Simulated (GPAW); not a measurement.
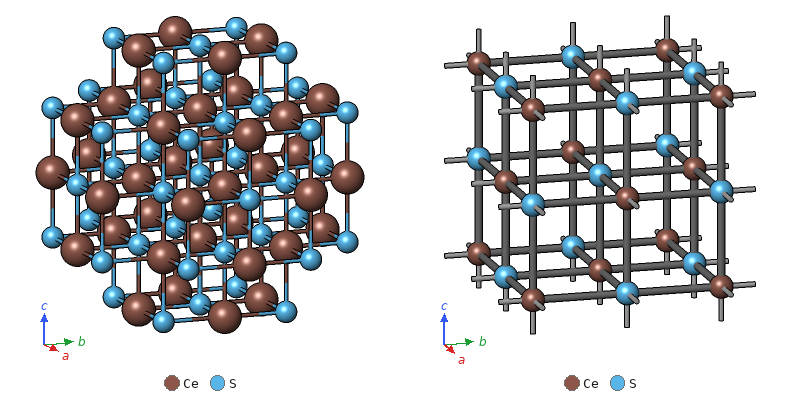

Left: the structure. Right: its underlying net. Nodes are coloured by element. Edges to nodes outside the piece are drawn as stubs.

CeS (space group Fm-3m, No. 225): an entry of the Crystallography Open Database, as set up for an electronic-structure calculation.

Bonds are taken as Ce–S below 3.3 Å. Atoms with one bond or none are removed and atoms with two bonds are replaced by edges, until no such atom is left.

The result is a uninodal 6-connected, three-periodic net: Ce and S are 6-connected nodes. It is the pcu net, known from NaCl, ReO3 and the B-X framework of perovskite. It is a single net, without interpenetration.

```json
{"node": "Ce and S", "links": "6", "point symbol": "4^12.6^3", "coordination sequence": "6 18 38 66 102 146 198 258"}
```

A run of the PBE single point behind this (2 atoms in its input) took 83 s of wall time on one thread of Arm Neoverse V2. The host was shared, so the time is rough.
